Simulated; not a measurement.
A series of calculations on Rh

Part 1: Relaxation

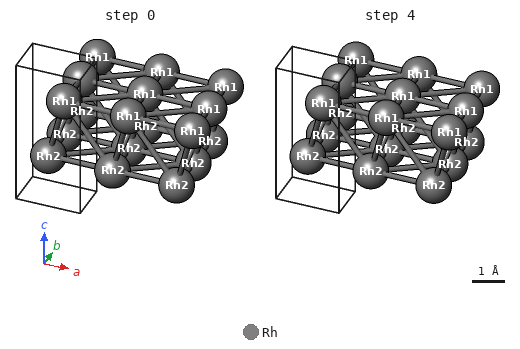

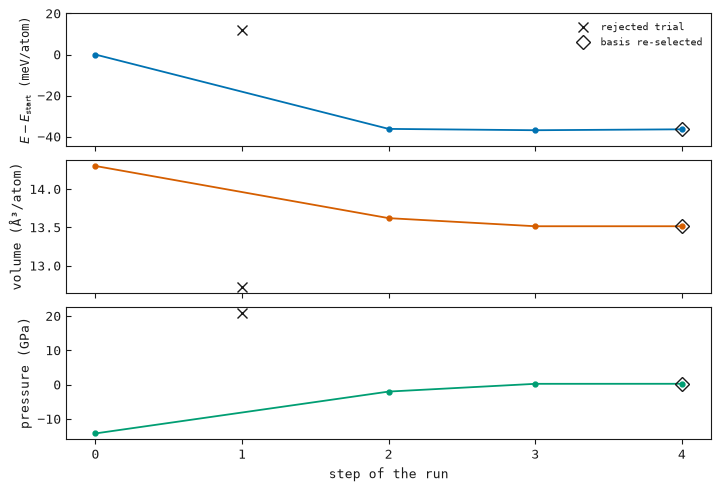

First and last geometry of a relaxation of a crystal of Rh (set up in P6_3/mmc) (coarse preliminary run), with the history of the run. Style: ball-and-stick. Shown: the cell of the calculation, repeated 3 × 3 × 1 with one cell outlined, slightly off an axis.

Computed with DFT PBEsol, scalar-relativistic, plane waves, PAW. Set-up: plane-wave cutoff 420 eV; k-point mesh 12 × 12 × 4; occupations gaussian; smearing width 0.1 eV; no spin polarisation; cell and atoms relaxed; force threshold 0.05 eV/Å; at most 80 steps.

> Did the run converge, and what did it change?

It converged. Over 2 accepted moves (4 points after the start) the energy falls by 36.4 meV per atom. All forces vanish by symmetry, so only the cell relaxes. Pressure: −14.20 GPa at the start and 0.27 GPa at the end. The line search rejected the trial step at point 1 of the run, counted from 0. At 1 point the geometry stayed and the basis and grid were re-selected for the new cell (energy shift of 0.4 meV per atom at most each time). No atom moves by more than 0.005 Å relative to the cell. The volume changes by −5.5 %, with a = b 2.731 → 2.682 Å (−1.8 %), c 4.428 → 4.338 Å (−2.0 %). Some distances before and after: Rh1–Rh2 2.718 → 2.665 Å, Rh1–Rh1 2.731 → 2.682 Å. The space group stays P6_3/mmc (No. 194).

Part 2: A change

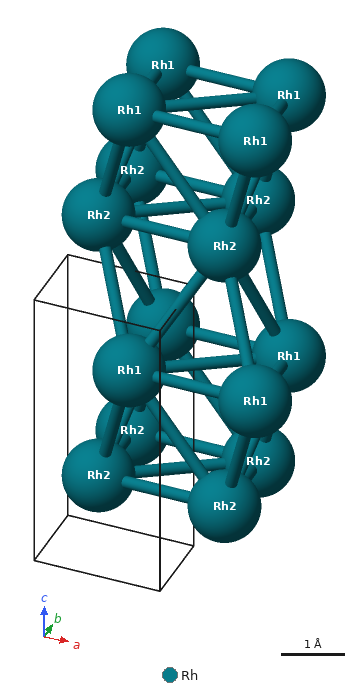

Reference structure: crystalline Rh (set up in P6_3/mmc). The picture is a ball-and-stick view of the cell of the calculation, repeated 2 × 2 × 2 with one cell outlined, seen from a free direction.

Theory: DFT PBEsol, scalar-relativistic, plane waves, PAW. Settings: plane-wave cutoff 420 eV; k-point mesh 18 × 18 × 10; occupations gaussian; smearing width 0.1 eV; no spin polarisation.

The variant: The crystal is put under a hydrostatic pressure of 25 GPa. Cell and atoms are relaxed at that pressure.

### Predict the response.

It costs 67.1 meV per atom. The pressure goes from 0.0 to 25.0 GPa. The drawn cell changes as follows: a = b 2.689 → 2.624 Å (−2.4 %), c 4.329 → 4.232 Å (−2.2 %); the volume changes by −6.9 %. The atoms keep their places relative to the cell (all moves are under 0.005 Å). Among the bonded contacts that change: Rh–Rh 2.689 → 2.624 Å, Rh–Rh 2.664 → 2.603 Å. The space group stays P6_3/mmc (No. 194).

Drawn alike, the variant:

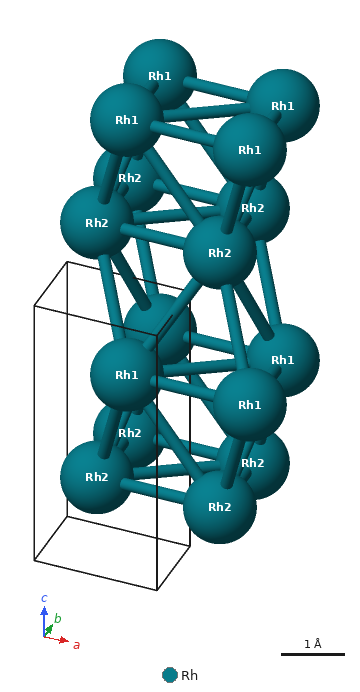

Part 3: Series

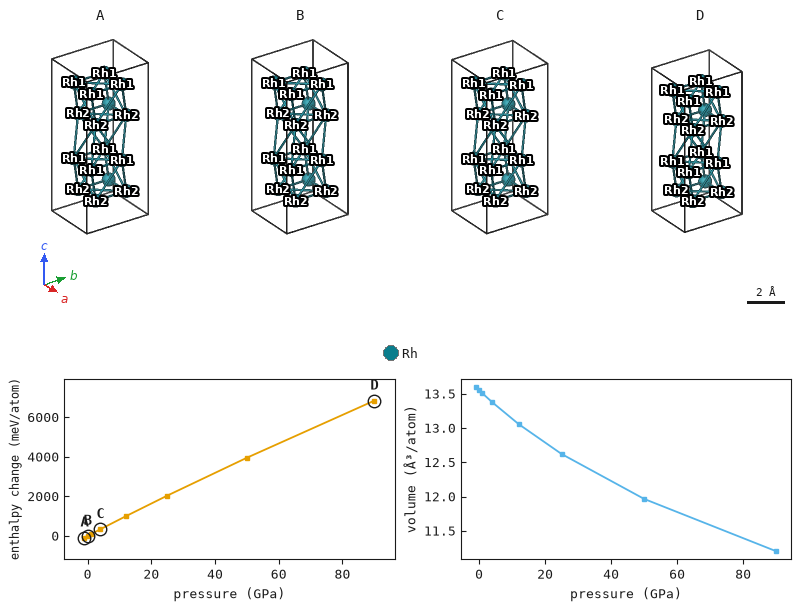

Members of a series of calculations on a crystal of Rh (set up in P6_3/mmc), marked on the first curve. The picture is a ball-and-stick view of the cell of the calculation, repeated to show the pattern, seen slightly off an axis.

Method: DFT PBEsol, scalar-relativistic, plane waves, PAW. Set-up: plane-wave cutoff 420 eV; k-point mesh 18 × 18 × 10; occupations gaussian; smearing width 0.1 eV; no spin polarisation.

Q: Describe the series.

A: The structure is relaxed at several pressures. A (pressure −1.0 GPa): enthalpy change −84.7 meV/atom, volume 13.60 Å³ per atom. B (pressure 0.0 GPa): enthalpy change 0.0 meV/atom, volume 13.55 Å³ per atom. C (pressure 4.0 GPa): enthalpy change 336 meV/atom, volume 13.38 Å³ per atom. D (pressure 90.0 GPa): enthalpy change 6838 meV/atom, volume 11.20 Å³ per atom. The rest compares A with D. The drawn cell changes as follows: a = b 5.384 → 5.040 Å (−6.4 %), c 8.668 → 8.148 Å (−6.0 %); the volume changes by −17.6 %. Near-neighbour distances before and after: Rh–Rh 2.692 → 2.520 Å, Rh–Rh 2.667 → 2.503 Å.

Run times: 9 of the runs behind this (inputs of 2 atoms) took 3 to 14 s of wall time each (median 12 s), on one thread of AMD EPYC 9R45 (Zen 5) or Intel Xeon 6975P-C (Granite Rapids). Launch command of the longest: `dft run input.yaml --threads 1 --pin off --max-ram 2560MiB --backend cpu --events-out ev --progress --plain --runs-dir out`. The hosts were shared, so the times are rough. The program was a development build.
